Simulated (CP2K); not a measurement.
**Energy of TiOs along an even scaling of the cell**

System: TiOs (Pm-3m, 2 atoms in the cell).
Method: Kohn-Sham DFT of a periodic cell, PBEsol, GTH-PBE with UZH-TZVP basis, no spin polarisation (CP2K 2026.2).

The 6 runs differ only in the geometry, by an even scaling of the cell at fixed fractional positions. The structure derives from an entry of the Crystallography Open Database.

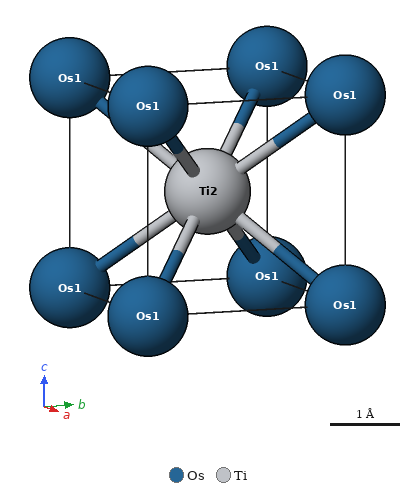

Figure 1. The structure of run 4 (ball-and-stick view of the cell of the calculation, seen slightly off an axis; atoms are numbered from 1 in the order of the input). An atom can appear more than once, as a periodic image.

**Input of run 4**
```
&GLOBAL
  PROJECT tios_eos
  RUN_TYPE ENERGY_FORCE
  PRINT_LEVEL LOW
&END GLOBAL
&FORCE_EVAL
  METHOD QS
  STRESS_TENSOR ANALYTICAL
  &DFT
    BASIS_SET_FILE_NAME BASIS_MOLOPT_UZH
    POTENTIAL_FILE_NAME POTENTIAL_UZH
    WFN_RESTART_FILE_NAME previous-RESTART.kp
    &MGRID
      CUTOFF 450
      REL_CUTOFF 60
      NGRIDS 4
    &END MGRID
    &QS
      METHOD GPW
      EPS_DEFAULT 1.0E-10
    &END QS
    &KPOINTS
      SCHEME MONKHORST-PACK 9 9 9
      GAMMA_CENTERED T
      SYMMETRY T
      SYMMETRY_BACKEND SPGLIB
    &END KPOINTS
    &SCF
      SCF_GUESS RESTART
      EPS_SCF 1.0E-6
      MAX_SCF 100
      ADDED_MOS 16
      CHOLESKY OFF
      EPS_EIGVAL 1.0E-7
      &DIAGONALIZATION ON
        ALGORITHM STANDARD
      &END DIAGONALIZATION
      &MIXING ON
        METHOD BROYDEN_MIXING
        ALPHA 0.4
        BETA 1.5
        NBUFFER 8
      &END MIXING
      &SMEAR ON
        METHOD FERMI_DIRAC
        ELECTRONIC_TEMPERATURE [K] 580.226
      &END SMEAR
    &END SCF
    &XC
      &XC_FUNCTIONAL
        &GGA_X_PBE_SOL
        &END GGA_X_PBE_SOL
        &GGA_C_PBE_SOL
        &END GGA_C_PBE_SOL
      &END XC_FUNCTIONAL
    &END XC
    &PRINT
      &KPOINTS ON
      &END KPOINTS
      &MULLIKEN ON
      &END MULLIKEN
      &MO ON
        ENERGIES T
        OCCUPATION_NUMBERS T
        &EACH
          QS_SCF 0
        &END EACH
        ADD_LAST NUMERIC
      &END MO
    &END PRINT
  &END DFT
  &SUBSYS
    &CELL
      ABC 3.1003979454 3.1003979454 3.1003979454
      ALPHA_BETA_GAMMA 90.0000000000 90.0000000000 90.0000000000
      PERIODIC XYZ
    &END CELL
    &COORD
      SCALED
      Os  0.0000000000 0.0000000000 0.0000000000
      Ti  0.5000000000 0.5000000000 0.5000000000
    &END COORD
    &KIND Os
      BASIS_SET TZVP-MOLOPT-PBE-GTH-q16
      POTENTIAL GTH-PBE-q16
    &END KIND
    &KIND Ti
      BASIS_SET TZVP-MOLOPT-PBE-GTH-q12
      POTENTIAL GTH-PBE-q12
    &END KIND
    &PRINT
      &ATOMIC_COORDINATES ON
      &END ATOMIC_COORDINATES
      &CELL ON
      &END CELL
    &END PRINT
  &END SUBSYS
  &PRINT
    &FORCES ON
    &END FORCES
    &STRESS_TENSOR ON
    &END STRESS_TENSOR
  &END PRINT
&END FORCE_EVAL
```

Command:
```bash
OMP_NUM_THREADS=1 cp2k.psmp -i tios_eos.inp -o tios_eos.out
```

Run 5 differs from it as follows:
```diff
-      ABC 3.1003979454 3.1003979454 3.1003979454
+      ABC 3.1205309638 3.1205309638 3.1205309638
```

**Results, with one run withheld**

```csv
run,volume per atom (Å³),"free energy per atom, from the lowest run given (meV)",pressure (GPa)
1,13.733,27.38,13.96
2,14.025,8.03,7.39
3,14.317,0.00,1.53
4,14.901,13.25,−8.44
5,15.193,?,?
6,15.486,59.54,−16.51
```

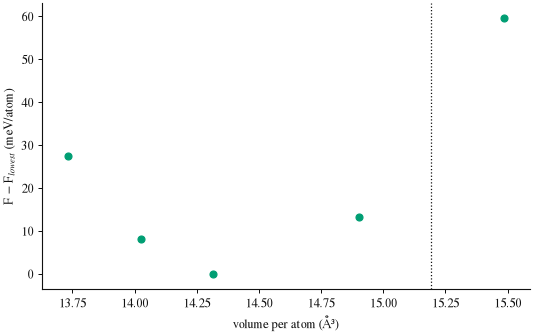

Figure 2. Free energy per atom of the runs given; the dotted line marks run 5.

Fit the runs given and predict run 5.

A cubic polynomial in V^(−2/3) (the Birch–Murnaghan form), fitted to the 5 runs given, misses them by at most 0.01 meV per atom. With x = V^(−2/3) − 0.16841 Å⁻², it reads F = −0.12881 − 1026.7 x + 9.4078e+05 x² + 6.2138e+05 x³ (meV per atom). At run 5 it gives 32.65 meV per atom, and the run itself gives 32.59. The slope of the fit gives a pressure −dF/dV of −12.74 GPa there, and the run prints −12.69 GPa. The two needn't agree exactly: the fit is approximate, and the printed stress carries an error of its own. The fit has its minimum at 14.399 Å³ per atom, where V d²F/dV² gives 266 GPa: the bulk modulus at this level, since symmetry fixes the shape and the positions.

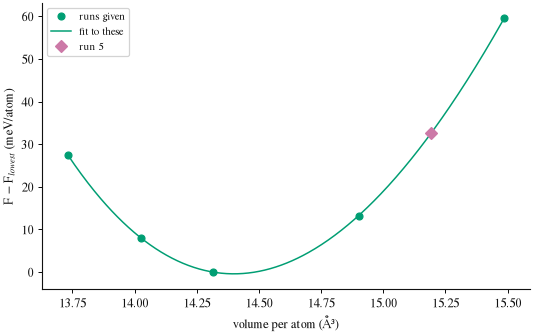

Figure 3. The fit and the withheld run.

**Some lines of the output (run 5)**
```
[...]
 CELL| Volume [angstrom^3]:                                            30.386836
 CELL_REF| Volume [angstrom^3]:                                        30.386836
                        Smear method:                                FERMI_DIRAC
  Step     Update method      Time    Convergence         Total energy    Change
  Fermi energy:                                                 0.52949630961834
  Total energy:                                              -149.52082163292508
  Total energy (extrapolated to T->0):                       -149.52071027330209
 MO| E(Fermi):            0.529496 a.u.         14.408327 eV
```

Notes: Spin–orbit coupling is left out, which matters for Os.

Time and hardware: 6 timed runs behind this (PBEsol single point; inputs of 2 atoms) took 64 s to 1.7 min of wall time each (median 64 s), on one thread of Arm Neoverse V2. The hosts were shared, so the times are rough.
